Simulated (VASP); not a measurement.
Consider LuP.

```
CELL_PARAMETERS angstrom
5.52371 0.00000 0.00000
0.00000 5.52371 0.00000
0.00000 0.00000 5.52371
ATOMIC_POSITIONS crystal
Lu 0.00000 0.00000 0.00000
Lu 0.50000 0.50000 0.00000
Lu 0.50000 0.00000 0.50000
Lu 0.00000 0.50000 0.50000
P 0.50000 0.00000 0.00000
P 0.00000 0.50000 0.00000
P 0.00000 0.00000 0.50000
P 0.50000 0.50000 0.50000
```

Space group Fm-3m; a cell that goes back to a database of computed crystals (as listed there, or changed since), not necessarily the ambient phase.

Method: Kohn-Sham DFT of a periodic cell, PBE, VASP PAW PBE potentials, recommended (VASP).

**What can the converged valence pseudo-density and electron localisation function tell about the bonding?**

Lu–P (2.76 Å): the density is about 0.29 e/Å³ at the midpoint; the ELF peaks at about 0.85 in the valence shell of P, 0.9 Å from its nucleus, and is about 0.35 at the midpoint.

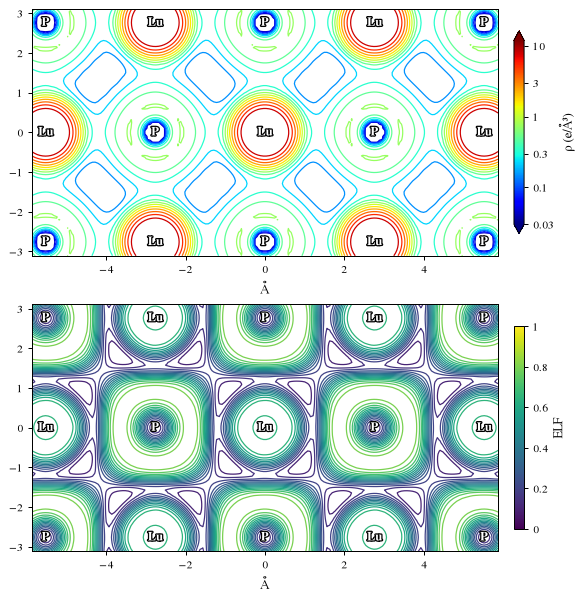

Computed valence pseudo-density and electron localisation function on the (010) plane of the conventional cell, in this order. 

The density is the valence pseudo-density of a PAW calculation; it isn't the true density close to the nuclei.

The PBE single point behind this (2 atoms in its input) took 29 s (wall time) on one MPI rank of Intel Xeon Platinum 8375C (Ice Lake). Launch command: `mpirun -np 1 vasp_std > vasp.out`. The host was shared with other jobs.
